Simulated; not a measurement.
# H$_{7}$N$_{2}$F: field-gradient calculation (part 1 of 2)

The run: field-gradient calculation of H$_{7}$N$_{2}$F (40 atoms in the cell). Method and program: DFT, PBE, plane waves, PAW, no spin polarisation.

The structure derives from a Materials Project entry. Some settings of this run were made unusual or wrong on purpose. Figures and captions count atoms from 1; the log counts them from 0 in places.

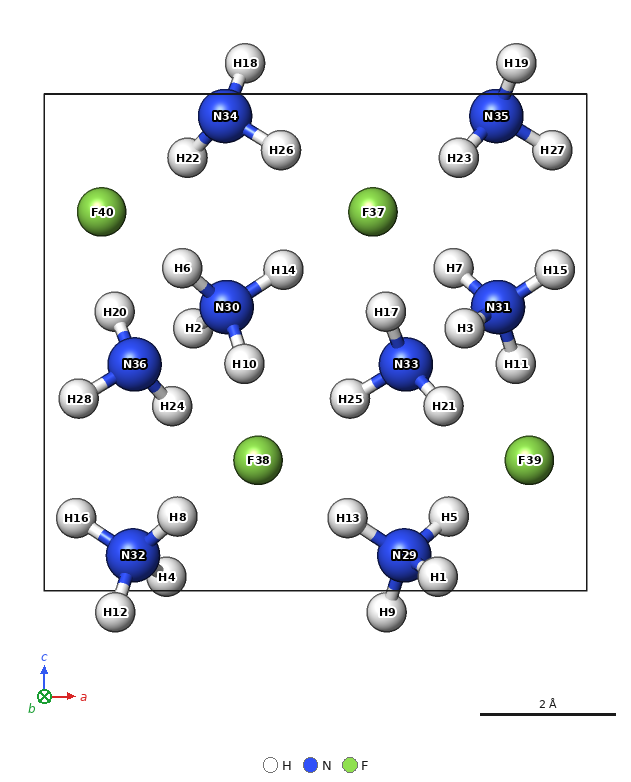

Figure 1. The structure as given in the input (ball-and-stick view of the cell of the calculation, along the b axis; atoms are numbered from 1 in the order of the input).

## Input
```yaml
crystal:
  lattice:
    - [8.04838318, 0.0, 0.0]
    - [0.0, 5.62965244, 0.0]
    - [0.0, 0.0, 7.36769889]
  atoms:
    - { symbol: H, position: [0.72531324, 0.78850117, 0.02829185] }
    - { symbol: H, position: [0.27468676, 0.21149883, 0.52829185] }
    - { symbol: H, position: [0.77468676, 0.78850117, 0.52829185] }
    - { symbol: H, position: [0.22531324, 0.21149883, 0.02829185] }
    - { symbol: H, position: [0.74558209, 0.04597635, 0.14942717] }
    - { symbol: H, position: [0.25441791, 0.95402365, 0.64942717] }
    - { symbol: H, position: [0.75441791, 0.04597635, 0.64942717] }
    - { symbol: H, position: [0.24558209, 0.95402365, 0.14942717] }
    - { symbol: H, position: [0.63095034, 0.04439634, 0.95670578] }
    - { symbol: H, position: [0.36904966, 0.95560366, 0.45670578] }
    - { symbol: H, position: [0.86904966, 0.04439634, 0.45670578] }
    - { symbol: H, position: [0.13095034, 0.95560366, 0.95670578] }
    - { symbol: H, position: [0.5590058, 0.90101091, 0.14622438] }
    - { symbol: H, position: [0.4409942, 0.09898909, 0.64622438] }
    - { symbol: H, position: [0.9409942, 0.90101091, 0.64622438] }
    - { symbol: H, position: [0.0590058, 0.09898909, 0.14622438] }
    - { symbol: H, position: [0.62979324, 0.43277008, 0.56179594] }
    - { symbol: H, position: [0.37020676, 0.56722992, 0.06179594] }
    - { symbol: H, position: [0.87020676, 0.43277008, 0.06179594] }
    - { symbol: H, position: [0.12979324, 0.56722992, 0.56179594] }
    - { symbol: H, position: [0.73587691, 0.43151389, 0.37164347] }
    - { symbol: H, position: [0.26412309, 0.56848611, 0.87164347] }
    - { symbol: H, position: [0.76412309, 0.43151389, 0.87164347] }
    - { symbol: H, position: [0.23587691, 0.56848611, 0.37164347] }
    - { symbol: H, position: [0.56356576, 0.59185757, 0.38691703] }
    - { symbol: H, position: [0.43643424, 0.40814243, 0.88691703] }
    - { symbol: H, position: [0.93643424, 0.59185757, 0.88691703] }
    - { symbol: H, position: [0.06356576, 0.40814243, 0.38691703] }
    - { symbol: "N", position: [0.66366839, 0.94660827, 0.071069] }
    - { symbol: "N", position: [0.33633161, 0.05339173, 0.571069] }
    - { symbol: "N", position: [0.83633161, 0.94660827, 0.571069] }
    - { symbol: "N", position: [0.16366839, 0.05339173, 0.071069] }
    - { symbol: "N", position: [0.66661027, 0.53647709, 0.45553578] }
    - { symbol: "N", position: [0.33338973, 0.46352291, 0.95553578] }
    - { symbol: "N", position: [0.83338973, 0.53647709, 0.95553578] }
    - { symbol: "N", position: [0.16661027, 0.46352291, 0.45553578] }
    - { symbol: F, position: [0.60588742, 0.19694785, 0.7625906] }
    - { symbol: F, position: [0.39411258, 0.80305215, 0.2625906] }
    - { symbol: F, position: [0.89411258, 0.19694785, 0.2625906] }
    - { symbol: F, position: [0.10588742, 0.80305215, 0.7625906] }
kpoints:
  mp_grid: { grid: [3, 4, 3] }
scf:
  occupations: { method: fermi_dirac, width: 0.02 }
  max_iter: 75
hamiltonian:
  xc: pbe
  pseudopotentials: { kind: paw }
output:
  forces: true
  stress: true
  populations: true
  efg:
    quadrupole_moments_barn: { H: 0.00285783, "N": 0.02044 }
    contact_densities: true
basis:
  ecutrho_ratio: 1
```

Launch command:
```bash
dft run input.yaml --threads 1 --pin off --max-ram 2560MiB --backend cpu --events-out ev --progress --plain --runs-dir out
```

## What the program printed
```
Warning: basis.ecutrho_ratio = 1 (ecutrho = 420 eV) is below the records' recommended 1680 eV
settings of this run that can trade accuracy for cost: basis.ecutrho_ratio < 4. Do not mix this run's numbers with those of runs without the same settings; the input reference describes each key
Engine: dft, aarch64-unknown-linux-gnu
Pseudopotentials: kind: paw
Pseudopotential: H, paw, valence charge 1, recommended cutoff 420 eV (normal), H.paw
Pseudopotential: N, paw, valence charge 5, recommended cutoff 420 eV (normal), N.paw
Pseudopotential: F, paw, valence charge 7, recommended cutoff 420 eV (normal), F.paw
Functional definition: PBE
  parameter kappa = 0.804
  parameter beta = 0.06672455060314922
  exchange = pbe_x(kappa = kappa, mu = beta*pi^2/3)
  correlation = pbe_c(beta = beta)
Crystal: 40 atoms, lattice volume = 333.827 Å³
Basis set: ecut = 420 eV, 6545 PW (Γ), exchange–correlation on 80×60×80 points (8 copies of the dense FFT grid, shifted against one another)
Bands: 88, of which v1, the nominal top of the filled ones, is band 48 counted from 1 (47 counted from 0)
Symmetry: 4 space group operations
Space group: Pca21 (ITA 29), of the structure as read, at distance tolerance 6.9e-5 Å
k-points: 12 of 36 (time reversal used)
Non-local potential: H, projectors of the file, l = 0: 2, l = 1: 1
Non-local potential: N, projectors of the file, l = 0: 2, l = 1: 2, l = 2: 1
Non-local potential: F, projectors of the file, l = 0: 2, l = 1: 2, l = 2: 1
PAW form: soft (Blöchl's): semilocal exchange-correlation on the pseudo side does not see the compensation charge
PAW one-centre angular grid: H, 110 points (default); XC on 64 Gauss nodes
PAW one-centre angular grid: N, 110 points (default); XC on 64 Gauss nodes
PAW one-centre angular grid: F, 110 points (default); XC on 64 Gauss nodes
Initial density: superposition of atomic densities (neutral atoms: chi_scale 0, normalization atom), corrected by the library's trained network
Initial wavefunctions: pseudopotential atomic-orbital guess
Functional: x = pbe(κ = 0.804, μ = 0.2195149727645171), c = pbe(β = 0.06672455060314922)
SCF iter   1: F=—  HF=-6767.742263 eV  |F-HF|=—  |Δ(HF+E_count)|=         —  Δρ=4.12e-3  dr2=3.68e-2  ethr=1.77e-3  ⟨swp⟩=6.0  Hψ=4905  notcnv=0  defer=213
preconditioner: auto → Resta (q_TF=auto, 2.217 Å⁻¹)  ε∞=2.2  [insulator: Δε(μ)=4.753 eV  Ē_g=17.824 eV  σ=0.020 eV  W_gap=1.00  n_scr=62 (ndim 8)  ℏωp=19.9 eV  f_vac=0.197  D(μ)=0.00/eV (n_scr^D=0)  ε∞_Penn≈2.2  vacuum switching on, ρ_ref=2.3e-2 e/Å³]
SCF iter   2: F=—  HF=-6767.728699 eV  |F-HF|=—  |Δ(HF+E_count)|=   1.36e-2  Δρ=2.02e-3  dr2=4.88e-3  ethr=3.83e-5  ⟨swp⟩=2.0  Hψ=1860  notcnv=0  defer=420
SCF iter   3: F=—  HF=-6767.728586 eV  |F-HF|=—  |Δ(HF+E_count)|=   1.14e-4  Δρ=8.70e-4  dr2=1.18e-3  ethr=5.08e-6  ⟨swp⟩=2.0  Hψ=1272  notcnv=0  defer=420
SCF iter   4: F=—  HF=-6767.729056 eV  |F-HF|=—  |Δ(HF+E_count)|=   4.70e-4  Δρ=3.38e-4  dr2=1.13e-4  ethr=1.23e-6  ⟨swp⟩=2.0  Hψ=1272  notcnv=0  defer=420
SCF iter   5: F=—  HF=-6767.729243 eV  |F-HF|=—  |Δ(HF+E_count)|=   1.87e-4  Δρ=4.59e-5  dr2=3.56e-6  ethr=1.18e-7  ⟨swp⟩=2.0  Hψ=1250  notcnv=0  defer=420
SCF iter   6: F=—  HF=-6767.723598 eV  |F-HF|=—  |Δ(HF+E_count)|=   5.64e-3  Δρ=1.07e-4  dr2=8.78e-6  ethr=3.71e-9  ⟨swp⟩=4.0  Hψ=2187  notcnv=0  defer=420
SCF iter   7: F=—  HF=-6767.723611 eV  |F-HF|=—  |Δ(HF+E_count)|=   1.36e-5  Δρ=8.41e-5  dr2=5.29e-6  ethr=3.71e-9  ⟨swp⟩=2.0  Hψ=1212  notcnv=0  defer=420
SCF iter   8: F=—  HF=-6767.723633 eV  |F-HF|=—  |Δ(HF+E_count)|=   2.13e-5  Δρ=2.32e-5  dr2=4.42e-7  ethr=3.71e-9  ⟨swp⟩=2.8  Hψ=1357  notcnv=0  defer=420
SCF iter   9: F=-6767.723634 eV  HF=-6767.723634 eV  |F-HF|=1.05e-8  |Δ(HF+E_count)|=   1.65e-6  Δρ=2.41e-6  dr2=7.20e-9  ethr=1.04e-10  ⟨swp⟩=13.3  Hψ=6924  notcnv=0
SCF 1 converged in 9 iterations: F = -6767.723634 eV  dr2 = 7.20e-9
  greatest PAW one-centre occupation: 0.938 electrons in one spin orbital (limit 2), on the F atom at site 39 (counted from 0), in its partial waves of l = 0
SCF converged after 9 iterations
Free energy (F): -6767.723634 eV
Harris-Foulkes:  -6767.723634 eV  (|F-HF|=1.05e-8)
Internal energy: -6767.723634 eV  (E = F + TS)
E sigma→0 (E₀):  -6767.723634 eV
Fermi energy:    0.875082 eV
--- Per-component energies (eV) ---
  E_band       = -819.563552
  E_kinetic    = 2277.425763
  E_local      = -6747.256333  (includes V_loc(G=0)·N_el)
  E_nonlocal   = 711.283789
  E_hartree    = 2364.125802
  E_xc         = -1052.534682
  E_vxc        = -1345.429509  (∫ρ·V_xc dr)
  E_paw        = -1842.883799  (= ΣΔE_a)
  E_vpaw       = -443.992459  (= ΣTr[D̂ρ^β])
  E_aug_tail   = 0.154962  (compensation charges beyond the density's cutoff)
  E_ewald      = -2478.039136
  E_smearing   = -0.000000  (= −TS)
  E_closure    = -0.000000  (closes the sum)
  Σ components = -6767.723634   (vs F -6767.723634, Δ=0.00e0)
--- Forces (eV/Å), atoms counted from 1 ---
  atom   1  H      0.09331444    -0.09906934    -0.12069159
  atom   2  H     -0.09331444     0.09906934    -0.12069159
  atom   3  H     -0.09331444    -0.09906934    -0.12069159
  atom   4  H      0.09331444     0.09906934    -0.12069159
  atom   5  H      0.11905792     0.11151219     0.07768749
  atom   6  H     -0.11905792    -0.11151219     0.07768749
  atom   7  H     -0.11905792     0.11151219     0.07768749
  atom   8  H      0.11905792    -0.11151219     0.07768749
  atom   9  H     -0.03511685     0.14567242    -0.18686540
  atom  10  H      0.03511685    -0.14567242    -0.18686540
  atom  11  H      0.03511685     0.14567242    -0.18686540
  atom  12  H     -0.03511685    -0.14567242    -0.18686540
  atom  13  H     -0.14427923    -0.05186684     0.17505537
  atom  14  H      0.14427923     0.05186684     0.17505537
  atom  15  H      0.14427923    -0.05186684     0.17505537
  atom  16  H     -0.14427923     0.05186684     0.17505537
  atom  17  H     -0.09090029    -0.23105806     0.22152153
  atom  18  H      0.09090029     0.23105806     0.22152153
  atom  19  H      0.09090029    -0.23105806     0.22152153
  atom  20  H     -0.09090029     0.23105806     0.22152153
  atom  21  H      0.13015890    -0.17630087    -0.13526885
  atom  22  H     -0.13015890     0.17630087    -0.13526885
  atom  23  H     -0.13015890    -0.17630087    -0.13526885
  atom  24  H      0.13015890     0.17630087    -0.13526885
  atom  25  H     -0.20926845     0.11366678    -0.16744864
  atom  26  H      0.20926845    -0.11366678    -0.16744864
  atom  27  H      0.20926845     0.11366678    -0.16744864
  atom  28  H     -0.20926845    -0.11366678    -0.16744864
  atom  29  N     -0.03994609    -0.01853058     0.03640793
  atom  30  N      0.03994609     0.01853058     0.03640793
  atom  31  N      0.03994609    -0.01853058     0.03640793
  atom  32  N     -0.03994609     0.01853058     0.03640793
  atom  33  N      0.05504616     0.22853803     0.09561458
  atom  34  N     -0.05504616    -0.22853803     0.09561458
  atom  35  N     -0.05504616     0.22853803     0.09561458
  atom  36  N      0.05504616    -0.22853803     0.09561458
  atom  37  F      0.03954764     0.00526232     0.00135600
  atom  38  F     -0.03954764    -0.00526232     0.00135600
  atom  39  F     -0.03954764     0.00526232     0.00135600
  atom  40  F      0.03954764    -0.00526232     0.00135600
  max |Σ_I F_I| component: 1.05e-2 eV/Å
--- Stress (GPa, compression-positive) ---
        0.416928       0.000000       0.000000
        0.000000       0.326334       0.000000
        0.000000       0.000000       0.662923
  P = ⅓ Tr σ = 0.4687 GPa (4.687 kbar)
```

The run behind this (40 atoms in its input) took 53 s of wall time on one thread of Arm Neoverse V1. The host was shared, and the program was a development build.
